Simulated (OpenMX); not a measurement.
# A series of single points on SbAs

System: SbAs (R-3m, 2 atoms in the cell).
Method: Kohn-Sham DFT of a periodic cell, PBE, OpenMX 2013 PBE set, no spin polarisation (OpenMX 3.8.5).

The 7 runs differ only in the geometry, by an even scaling of the cell at fixed fractional positions. The structure derives from an entry of the Crystallography Open Database.

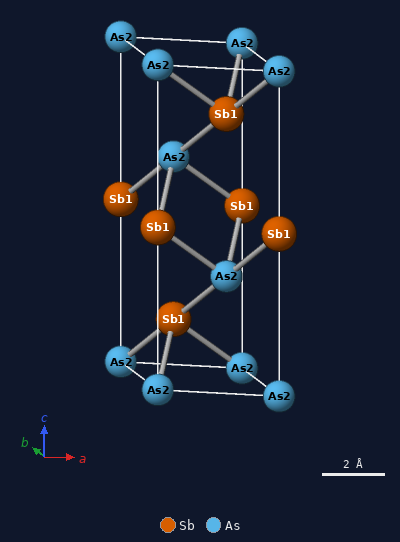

Figure 1. The structure of run 4 (ball-and-stick view of the cell 3 times as large as that of the calculation, set on its symmetry axes, seen slightly off an axis; atoms are numbered from 1 in the order of the input).

## Input of run 4
```
System.CurrrentDirectory             ./
System.Name                          SbAs
DATA.PATH                            ./DFT_DATA13
level.of.stdout                      1
level.of.fileout                     0
Species.Number                       2
<Definition.of.Atomic.Species
  Sb  Sb7.0-s3p2d2           Sb_PBE13
  As  As7.0-s3p2d2           As_PBE13
Definition.of.Atomic.Species>

Atoms.Number                         2
Atoms.SpeciesAndCoordinates.Unit     FRAC
<Atoms.SpeciesAndCoordinates
    1  Sb    0.5000000000    0.5000000000    0.5000000000   7.500  7.500
    2  As    0.0000000000    0.0000000000    0.0000000000   7.500  7.500
Atoms.SpeciesAndCoordinates>

Atoms.UnitVectors.Unit               Ang
<Atoms.UnitVectors
     2.0127500000    1.1620617543    3.6123333333
    -2.0127500000    1.1620617543    3.6123333333
     0.0000000000   -2.3241235086    3.6123333333
Atoms.UnitVectors>

scf.XcType                           GGA-PBE
scf.SpinPolarization                 off
scf.ElectronicTemperature            580.226
scf.energycutoff                     260.0
scf.maxIter                          100
scf.EigenvalueSolver                 band
scf.Kgrid                            9 9 9
scf.Mixing.Type                      rmm-diisk
scf.Init.Mixing.Weight               0.05
scf.Min.Mixing.Weight                0.001
scf.Max.Mixing.Weight                0.3
scf.Mixing.History                   25
scf.Mixing.StartPulay                8
scf.criterion                        1.0e-8
scf.stress.tensor                    on
MD.Type                              nomd
```

Command:
```bash
openmx SbAs.dat -nt 1 > SbAs.std
```

Run 5 has the same physical settings and fractional positions; its lattice vectors (Å) are:
```
   2.026080    1.169758    3.636257
  -2.026080    1.169758    3.636257
   0.000000   -2.339516    3.636257
```

## Results, with one run withheld

| run | volume per atom (Å³) | free energy per atom, from the lowest run given (meV) |
| --- | --- | --- |
| 1 | 23.826 | 38.56 |
| 2 | 24.333 | 21.01 |
| 3 | 24.840 | 9.12 |
| 4 | 25.347 | 1.75 |
| 5 | 25.854 | ? |
| 6 | 26.361 | 0.00 |
| 7 | 26.868 | 4.58 |

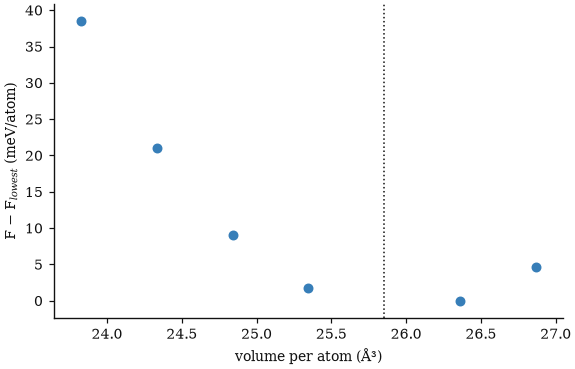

Figure 2. Free energy per atom of the runs given; the dotted line marks run 5.

What should run 5 give?

A cubic polynomial in V^(−2/3) (the Birch–Murnaghan form), fitted to the 6 runs given, misses them by at most 0.10 meV per atom. With x = V^(−2/3) − 0.11626 Å⁻², it reads F = 3.1062 + 3859.3 x + 8.7827e+05 x² + 1.5562e+06 x³ (meV per atom). At run 5 it gives −1.06 meV per atom, and the run itself gives −1.19. The fit has its minimum at 25.963 Å³ per atom, where V d²F/dV² gives 61.9 GPa. Cell shape and fractional positions are held, so this is the stiffness under even scaling; the relaxed bulk modulus wasn't computed.

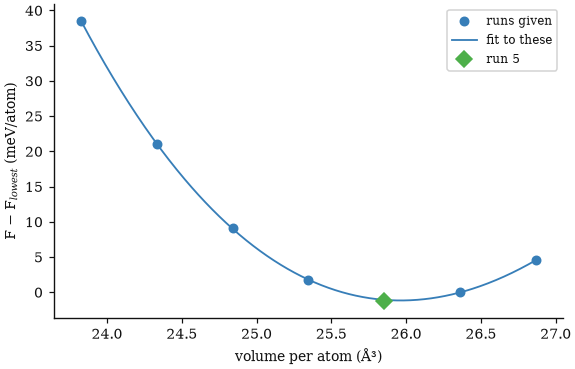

Figure 3. The fit and the withheld run.

## Some lines of the output (run 5)
```
[...]
  Cell_Volume =    348.943241713812 (Bohr^3)
        Total energy (Hartree) at MD = 1
   kloop=0
   kloop=1
   kloop=364
```

Notes: With a small basis of atomic orbitals these values can differ much from converged plane-wave results.

Time and hardware: 7 timed runs behind this (PBE single point; inputs of 2 atoms) needed 52 to 60 s of wall time each (median 55 s), on one thread of Arm Neoverse V1. The hosts were shared, so the times are rough.
